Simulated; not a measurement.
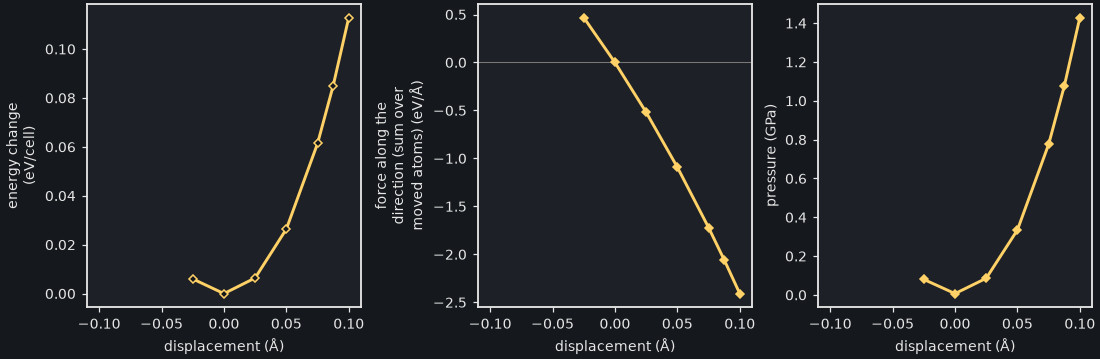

The plot gives the computed energy change, force along the direction (sum over moved atoms) and pressure against displacement for SiC, space group F-43m (No. 216).

Structure:
```xyz
2
Lattice="0.0000 2.1781 2.1781 2.1781 0.0000 2.1781 2.1781 2.1781 0.0000" Properties=species:S:1:pos:R:3 pbc="T T T"
Si    0.0000    0.0000    0.0000
C     3.2672    3.2672    3.2672
```

How it was computed, with an electronic-structure code: all atoms of one element of a crystal moved along a line, all else fixed, by plane-wave density functional theory with PAW datasets, free energies less that of the undisturbed cell, pressure positive in compression; scalar-relativistic. Level: r2SCAN, no spin polarisation.

- wave cutoff: 500 eV
- k mesh: 10×10×10
- occupations: Gaussian
- smearing width: 0.05 eV
- k shift: (0, 0, 0) (mesh steps)
- start: relaxed
- moved element: Si
- direction: (−0.5774, −0.5774, −0.5774) (Cartesian unit vector)

The points at displacement −0.1000 Å, −0.0750 Å and −0.0500 Å are left out of the plot. What values does the calculation give there?

```
displacement (Å)  energy change (eV/cell)  force along the direction (sum over moved atoms) (eV/Å)  pressure (GPa)
         -0.1000                   0.0858                                                     1.59           1.042
         -0.0750                   0.0500                                                     1.26           0.613
         -0.0500                   0.0230                                                     0.89           0.287
```

Run times: 10 of the runs behind this (r2SCAN single point; inputs of 2 atoms) took 3.1 to 9.3 s of wall time each (median 6.6 s), on one thread of Intel Xeon Platinum 8259CL (Skylake/Cascade Lake). Launch command: `dft run input.yaml --threads 1 --pin off --max-ram 2560MiB --backend cpu --events-out ev --progress --plain --runs-dir out`. The hosts were shared with other jobs. The program was a development build.
